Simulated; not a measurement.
System: ZnS, space group F-43m (No. 216).

Input file:
```
crystal:
  lattice:
    - [0.0, 2.5567047329, 2.5567047329]
    - [2.5567047329, 0.0, 2.5567047329]
    - [2.5567047329, 2.5567047329, 0.0]
  atoms:
    - { symbol: Zn, position: [0.0, 0.0, 0.0] }
    - { symbol: S, position: [0.75, 0.75, 0.75] }
basis:
  ecutwfc: 420
kpoints:
  mp_grid: { grid: [10, 10, 10] }
hamiltonian:
  xc: pbesol
scf:
  occupations: { method: fixed }
output:
  forces: true
  stress: true
  eigenvalues: true
  polarization: {}
elastic:
  mode: relaxed_ion
  stencil: two_point
```

Command:
```bash
dft run input.yaml --threads 1 --pin off --max-ram 3072MiB --backend cpu --events-out ev --progress --plain --runs-dir out
```

How it was computed, with an electronic-structure code: proper piezoelectric stress tensor of an insulator from Berry phases at small strains, Voigt columns xx yy zz yz xz xy, Cartesian axes of the cell vectors; plane waves with PAW datasets, Γ-centred k mesh. Level: PBEsol, no spin polarisation.

- wave cutoff: 420 eV
- k mesh: 10×10×10
- occupations: fixed
- pressure: 15 GPa
- ions: relaxed
- strain amplitude: 0.002

What does the calculation give for the piezoelectric tensor e in Voigt notation?

The largest components, equal in size at 0.450 C/m², are e14, e25 and e36. Three components exceed 1 % of the largest: e14 = −0.450, e25 = −0.450, e36 = −0.450 C/m².

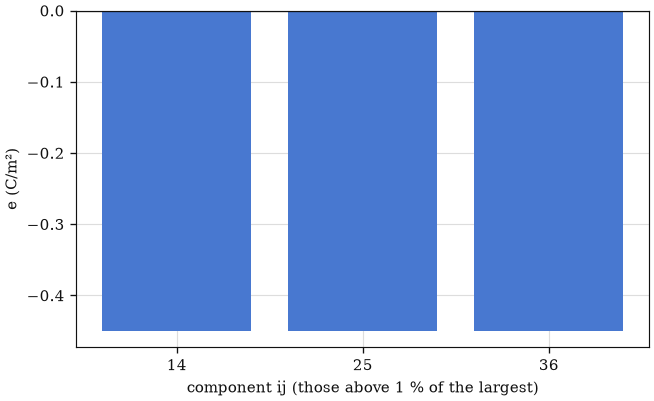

Time and hardware: the PBEsol elastic-constant run behind this (2 atoms in its input) took 2.2 min of wall time on one thread of AMD EPYC 7R43 (Zen 3), with a peak memory of 0.51 GiB. The host was shared with other jobs. The program was a development build.
